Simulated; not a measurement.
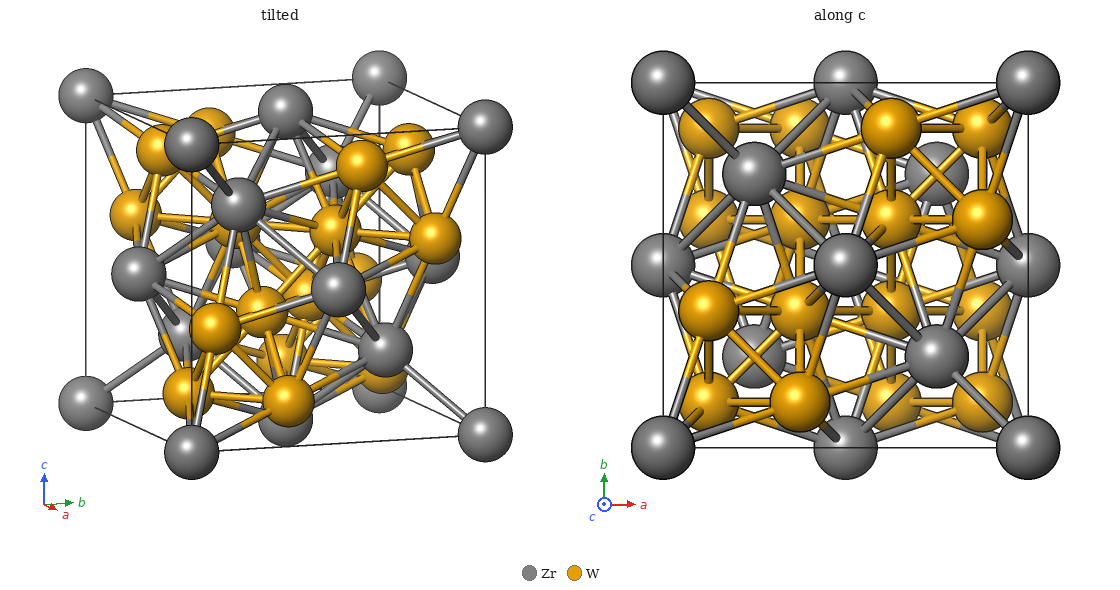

Crystal structure, ball-and-stick style, seen slightly off an axis and along the c axis. The conventional unit cell is drawn as a box. Cell: a = 7.63 Å, b = 7.63 Å, c = 7.63 Å, α = 90.00°, β = 90.00°, γ = 90.00°.

Origin of the cell: a structure as deposited in the Crystallography Open Database. Earlier steps of the study may have refined or changed the cell and positions. It was run through an electronic-structure code as a DFT input.

> Caption:

Chemical formula ZrW2. It belongs to space group Fd-3m (No. 227) and has a face-centred cubic lattice. Prototype: cubic Laves phase (C15, MgCu₂ type). With Z = 8, the cell contains 8 Zr, 16 W. Zr is linked to twelve W and four Zr (about 3.2 Å to W, 3.3 Å to Zr). Each W has six Zr and six W (about 3.2 Å to Zr, 2.7 Å to W). The bonds build a three-dimensional framework.

Computed with DFT r2SCAN, scalar-relativistic, plane waves, PAW. Settings: E_cut = 500 eV, k-points about 0.18 Å⁻¹ apart, Gaussian smearing of 0.1 eV, no spin polarisation.

> Does it come out as a metal, or with a gap?

A metal: bands cross the Fermi level.

> What net charge does each kind of atom have (Bader)?

Zr +1.54 e; W -0.77 e.

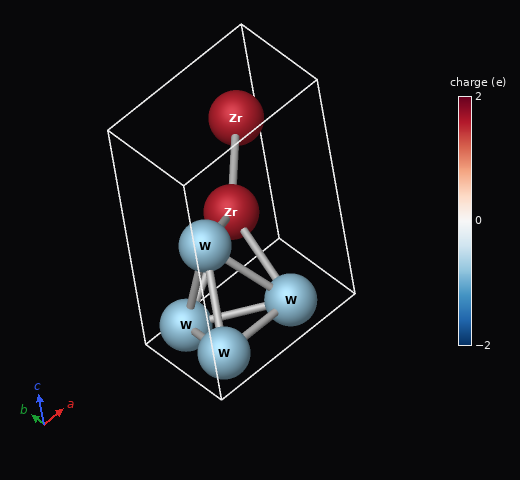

The atoms coloured by those charges. The run's cell of 6 atoms is drawn, so axes and origin can differ from the first picture.

> Are forces and stress small enough to call this relaxed?

Yes. All forces vanish to within 0.01 eV/Å. The pressure is 0.0 GPa, close to zero.

Run time: the r2SCAN single point behind this (6 atoms in its input) took 1.8 min (wall time) on one thread of Arm Neoverse V2. Command: `dft run input.yaml --threads 1 --pin off --max-ram 2560MiB --backend cpu --events-out ev --progress --plain --runs-dir out`. The host was shared, and the program was a development build.
